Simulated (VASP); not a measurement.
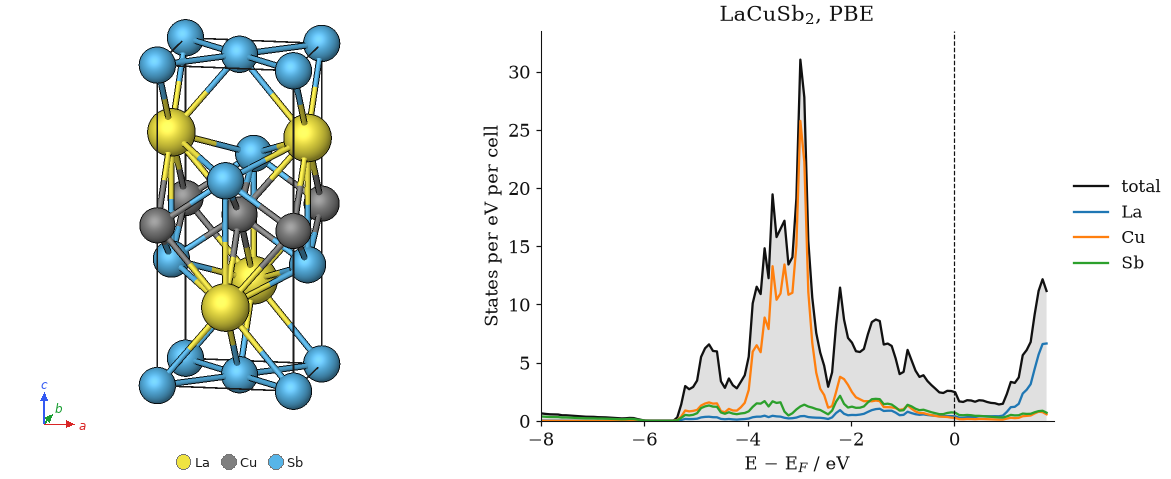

Density of states, beside the structure. Energies are counted from the Fermi level. The partial curves are projected inside the PAW spheres; the rest of the total lies in parts that aren't drawn and between the spheres.

This input was run:

POSCAR:
```
LaCuSb2                                 
1.0
    4.3389510942      0.0000000000     -0.0000000000
    0.0000000000      4.3389510942      0.0000000000
   -0.0000000000      0.0000000000     10.2099902326
  La              Cu              Sb            
     2     2     4
Direct
     0.0000000000000000    0.5000000000000000    0.7475845894613333
     0.5000000000000000    0.0000000000000000    0.2524154105386668
     0.5000000000000000    0.5000000000000000    0.5000000000000000
     0.0000000000000000    0.0000000000000000    0.5000000000000000
     0.5000000000000000    0.5000000000000000    0.0000000000000000
     0.0000000000000000    0.0000000000000000    0.0000000000000000
     1.0000000000000000    0.5000000000000000    0.3521108511547255
     0.5000000000000000    0.0000000000000000    0.6478891488452746
```

INCAR.step1:
```
SYSTEM = LaCuSb2
  PREC = Accurate
  ENCUT = 520
  EDIFF = 1E-6
  ISMEAR = 1
  SIGMA = 0.1
  LREAL = .FALSE.
  LASPH = .TRUE.
  NELM = 80
  ALGO = Fast
  ISIF = 2
  LWAVE = .FALSE.
  LCHARG = .TRUE.
  LMAXMIX = 6
  GGA = PE
  NBANDS = 42
  KPAR = 4
```

KPOINTS.step1:
```
regular mesh
0
G
  8 8 4
  0 0 0
```

INCAR.step2:
```
SYSTEM = LaCuSb2
  PREC = Accurate
  ENCUT = 520
  EDIFF = 1E-6
  ISMEAR = -5
  SIGMA = 0.1
  LREAL = .FALSE.
  LASPH = .TRUE.
  NELM = 80
  ALGO = Fast
  ISIF = 2
  LWAVE = .FALSE.
  LCHARG = .FALSE.
  LMAXMIX = 6
  GGA = PE
  LORBIT = 11
  NBANDS = 42
  KPAR = 4
  NEDOS = 1001
  ICHARG = 11
```

KPOINTS.step2:
```
regular mesh
0
G
  12 12 6
  0 0 0
```

System: LaCuSb2, space group P4/nmm, 8 atoms in the cell.

Computed with VASP 6.6.1: PBE, VASP PAW PBE potentials, release 64 (La, Cu, Sb), no spin polarisation, no spin-orbit coupling, 8×8×4 k mesh in the self-consistent step, 520 eV cutoff, Methfessel-Paxton smearing of 0.1 eV.

Q: Metal or insulator, and how many states lie at the Fermi level?

A: It is a metal. The density of states at the Fermi level is about 2.2 per eV and cell (mean within 0.25 eV), or 0.27 per atom.

Q: Where is the tallest peak in the window, and which states make it?

A: The tallest peak in the window is at −3.0 eV; by projected weight it is Cu almost alone (inside the spheres).

Q: What carries the states at the Fermi level?

A: By projected weight, the states within 0.3 eV of the Fermi level are Sb (49 %), La (30 %) and Cu (21 %).

The density of states was taken on a 12×12×6 mesh with the tetrahedron method. Spin-orbit coupling is left out, which matters for Sb. The cell was derived from a database entry in an earlier step, so it needn't be the measured one.

Run time: the VASP run behind this (8 atoms in its input) took 15 min of wall time on 4 MPI ranks of Intel Xeon 6975P-C (Granite Rapids). Command: `mpirun -np 4 vasp_std > vasp.out`. The host was shared with other jobs, which can slow a run.
